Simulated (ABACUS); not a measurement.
# Zn: geometry relaxation (part 5 of 5)

Continued. System: Zn (P6₃/mmc, 2 atoms in the cell). Method: Kohn-Sham DFT of a periodic cell, PBE, SG15 ONCV 1.2 PBE, no spin polarisation (ABACUS 3.10.1); cutoff 1142.88 eV, 9×9×5 k-mesh, fermi-dirac of 0.05 eV. The structure derives from an entry of the Crystallography Open Database.

Geometry of the input (Å; fractional positions):
```
2.6700  0.0000  0.0000
-1.3350  2.3123  0.0000
0.0000  0.0000  4.9660
Zn 0.6667  0.3333  0.7500
Zn 0.3333  0.6667  0.2500
```

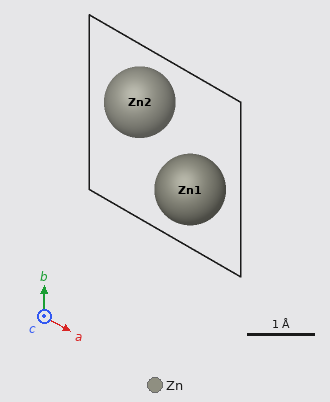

*The geometry at step 5 of the log (ball-and-stick view of the cell of the calculation, along the c axis; atoms are numbered from 1 in the order of the input).*

**What the program printed, continued**
```
 2/9 kpoint (Cartesian) = -0.04267 0.02463 0.00000 (2713 pws)
       1    -111.599037       0.029630
       2    -111.598725       0.029630
       3     -65.736077       0.029630
       4     -65.735545       0.029630
       5     -65.732821       0.029630
       6     -65.732366       0.029630
       7     -65.732232       0.029630
       8     -65.726358       0.029630
       9       5.105126       0.029630
      10       6.469912       0.029630
      11       7.114451       0.029630
      12       7.301289       0.029630
      13       7.334717       0.029630
      14       7.440213       0.029630
      15       7.466738       0.029630
      16       7.727234       0.029630
      17       7.804991       0.029630
      18       7.822602       0.029630
      19       7.966473       0.029630
      20      11.102033       0.029630
      21      11.692905       0.029630
      22      25.768602       0.000000
      23      29.028284       0.000000
      24      29.647473       0.000000

 3/9 kpoint (Cartesian) = -0.08533 0.04927 0.00000 (2711 pws)
       1    -111.597889       0.029630
       2    -111.597637       0.029630
       3     -65.747294       0.029630
       4     -65.746769       0.029630
       5     -65.735789       0.029630
       6     -65.735087       0.029630
       7     -65.730671       0.029630
       8     -65.725637       0.029630
       9       6.129897       0.029630
      10       6.776002       0.029630
      11       7.209586       0.029630
      12       7.287822       0.029630
      13       7.358402       0.029630
      14       7.440451       0.029630
      15       7.618815       0.029630
      16       7.685074       0.029630
      17       7.704760       0.029630
      18       7.756524       0.029630
      19       7.950092       0.029630
      20      11.788393       0.029630
      21      13.155175       0.029630
      22      23.920735       0.000000
      23      26.886687       0.000000
      24      28.134070       0.000000

 4/9 kpoint (Cartesian) = -0.12800 0.07390 0.00000 (2675 pws)
       1    -111.596572       0.029630
       2    -111.596380       0.029630
       3     -65.760049       0.029630
       4     -65.759499       0.029630
       5     -65.739152       0.029630
       6     -65.738340       0.029630
       7     -65.728595       0.029630
       8     -65.724961       0.029630
       9       6.630700       0.029630
      10       6.721505       0.029630
      11       7.072458       0.029630
      12       7.424155       0.029630
      13       7.426763       0.029630
      14       7.646895       0.029630
      15       7.687019       0.029630
      16       7.926224       0.029630
      17       7.978302       0.029630
      18       7.988605       0.029630
      19       8.666551       0.029630
      20      13.241706       0.029630
      21      15.228159       0.000002
      22      19.197000       0.000000
      23      23.632503       0.000000
      24      25.119625       0.000000

 5/9 kpoint (Cartesian) = -0.17067 0.09854 0.00000 (2680 pws)
       1    -111.595716       0.029630
       2    -111.595584       0.029630
       3     -65.768376       0.029630
       4     -65.767796       0.029630
       5     -65.741344       0.029630
       6     -65.740468       0.029630
       7     -65.727037       0.029630
       8     -65.724725       0.029630
       9       6.568066       0.029630
      10       6.624062       0.029630
      11       6.932363       0.029630
      12       7.298807       0.029630
      13       7.572722       0.029630
      14       7.643493       0.029630
      15       7.854308       0.029630
      16       7.908999       0.029630
      17       8.176689       0.029630
      18       8.184947       0.029630
      19      11.273003       0.029630
      20      14.419492       0.029578
      21      16.299303       0.000000
      22      17.738499       0.000000
      23      19.627214       0.000000
      24      21.537063       0.000000

 6/9 kpoint (Cartesian) = -0.04267 0.07390 0.00000 (2707 pws)
       1    -111.598235       0.029630
       2    -111.597965       0.029630
       3     -65.743433       0.029630
       4     -65.743082       0.029630
       5     -65.735205       0.029630
       6     -65.734667       0.029630
       7     -65.731193       0.029630
       8     -65.725846       0.029630
       9       5.834410       0.029630
      10       6.763234       0.029630
      11       7.152700       0.029630
      12       7.249560       0.029630
      13       7.270729       0.029630
      14       7.470138       0.029630
      15       7.635708       0.029630
      16       7.647202       0.029630
      17       7.685900       0.029630
      18       7.801982       0.029630
      19       7.938522       0.029630
      20      11.543664       0.029630
      21      12.698260       0.029630
      22      26.582257       0.000000
      23      26.689873       0.000000
      24      26.766568       0.000000

[... levels at 3 further k points ...]

------------------------------------------------------------------------------------------
 TOTAL-FORCE (eV/Angstrom)
------------------------------------------------------------------------------------------
                       Zn1         0.0000000000         0.0000000000         0.0000000000
                       Zn2         0.0000000000         0.0000000000         0.0000000000
------------------------------------------------------------------------------------------

----------------------------------------------------------------
 TOTAL-STRESS (KBAR)
----------------------------------------------------------------
         0.1671213723        -0.0000000000         0.0000000000
         0.0000000000         0.1671213723         0.0000000000
         0.0000000000        -0.0000000000        -0.3750798565
----------------------------------------------------------------
 TOTAL-PRESSURE: -0.013612 KBAR

 Largest gradient in force is 0.000000 eV/A.
 Threshold is 0.020000 eV/A.

 Largest gradient in stress is 0.375080 kbar.
 Threshold is 1.000000 kbar.

 Relaxation is converged!

 --------------------------------------------
 !FINAL_ETOT_IS -10893.6483469379818416 eV
 --------------------------------------------
```

**Trajectory as extended XYZ (Å, eV, eV/Å), 10 frames, from step=0 to step=9**
```
2
Lattice="2.6700 0.0000 0.0000 -1.3350 2.3123 0.0000 0.0000 0.0000 4.9660" Properties=species:S:1:pos:R:3:forces:R:3 step=0 energy=-10893.58845 pressure_GPa=-0.81
Zn    1.3350    0.7708    3.7245    0.0000   0.0000   0.0000
Zn    0.0000    1.5415    1.2415    0.0000   0.0000   0.0000
2
Lattice="2.6437 0.0000 -0.0000 -1.3219 2.2895 0.0000 0.0000 -0.0000 5.0062" Properties=species:S:1:pos:R:3:forces:R:3 step=1 energy=-10893.60010 pressure_GPa=0.50
Zn    1.3219    0.7632    3.7547    0.0000   0.0000   0.0000
Zn    0.0000    1.5264    1.2516    0.0000   0.0000   0.0000
2
Lattice="2.5649 0.0000 -0.0000 -1.2824 2.2212 0.0000 0.0000 -0.0000 5.1269" Properties=species:S:1:pos:R:3:forces:R:3 step=2 energy=-10893.61668 pressure_GPa=5.19
Zn    1.2824    0.7404    3.8452    0.0000   0.0000   0.0000
Zn    0.0000    1.4808    1.2817    0.0000   0.0000   0.0000
2
Lattice="2.5996 -0.0000 -0.0000 -1.2998 2.2513 0.0000 0.0000 -0.0000 5.0737" Properties=species:S:1:pos:R:3:forces:R:3 step=3 energy=-10893.61968 pressure_GPa=2.87
Zn    1.2998    0.7504    3.8053    0.0000   0.0000   0.0000
Zn    0.0000    1.5009    1.2684    0.0000   0.0000   0.0000
2
Lattice="2.6038 -0.0000 -0.0000 -1.3019 2.2549 0.0000 0.0000 -0.0000 5.1285" Properties=species:S:1:pos:R:3:forces:R:3 step=4 energy=-10893.63174 pressure_GPa=1.93
Zn    1.3019    0.7516    3.8464    0.0000   0.0000   0.0000
Zn    0.0000    1.5033    1.2821    0.0000   0.0000   0.0000
2
Lattice="2.6162 -0.0000 -0.0000 -1.3081 2.2657 0.0000 0.0000 -0.0000 5.2906" Properties=species:S:1:pos:R:3:forces:R:3 step=5 energy=-10893.64703 pressure_GPa=-0.55
Zn    1.3081    0.7552    3.9680    0.0000   0.0000   0.0000
Zn    0.0000    1.5104    1.3227    0.0000   0.0000   0.0000
2
Lattice="2.6082 -0.0000 -0.0000 -1.3041 2.2588 0.0000 0.0000 -0.0000 5.3022" Properties=species:S:1:pos:R:3:forces:R:3 step=6 energy=-10893.64812 pressure_GPa=-0.11
Zn    1.3041    0.7529    3.9766    0.0000   0.0000   0.0000
Zn    0.0000    1.5059    1.3255    0.0000   0.0000   0.0000
2
Lattice="2.6033 -0.0000 -0.0000 -1.3017 2.2546 0.0000 0.0000 -0.0000 5.3093" Properties=species:S:1:pos:R:3:forces:R:3 step=7 energy=-10893.64828 pressure_GPa=0.19
Zn    1.3017    0.7515    3.9820    0.0000   0.0000   0.0000
Zn    0.0000    1.5030    1.3273    0.0000   0.0000   0.0000
2
Lattice="2.6037 -0.0000 0.0000 -1.3018 2.2548 -0.0000 0.0000 -0.0000 5.3149" Properties=species:S:1:pos:R:3:forces:R:3 step=8 energy=-10893.64833 pressure_GPa=0.13
Zn    1.3018    0.7516    3.9862    0.0000   0.0000   0.0000
Zn    0.0000    1.5032    1.3287    0.0000   0.0000   0.0000
2
Lattice="2.6041 -0.0000 0.0000 -1.3021 2.2553 -0.0000 0.0000 -0.0000 5.3233" Properties=species:S:1:pos:R:3:forces:R:3 step=9 energy=-10893.64835 pressure_GPa=-0.00
Zn    1.3021    0.7518    3.9925    0.0000   0.0000   0.0000
Zn    0.0000    1.5035    1.3308    0.0000   0.0000   0.0000
```

**Summary**

| quantity | value |
| --- | --- |
| outcome | converged |
| space group (tolerance 0.01 Å) | P6₃/mmc (194) |
| electrons treated | 40 |
| free energy | −10893.6483 eV |
| Fermi energy | 14.737 eV |
| gap on the k-point mesh | none (metallic) |
| pressure | 0.00 GPa |
| final volume | 31.26 Å³ |
| largest force (length of the vector) at the end | under 0.001 eV/Å |
| final cell | a = 2.604 Å, b = 2.604 Å, c = 5.323 Å, α = 90.00°, β = 90.00°, γ = 120.00° |
| hardware | 4 threads of AMD EPYC (Zen 3), 16 GiB of memory available, shared host |
| wall time | 85 s (CPU time 5.6 min) |
| peak memory | 0.32 GiB |
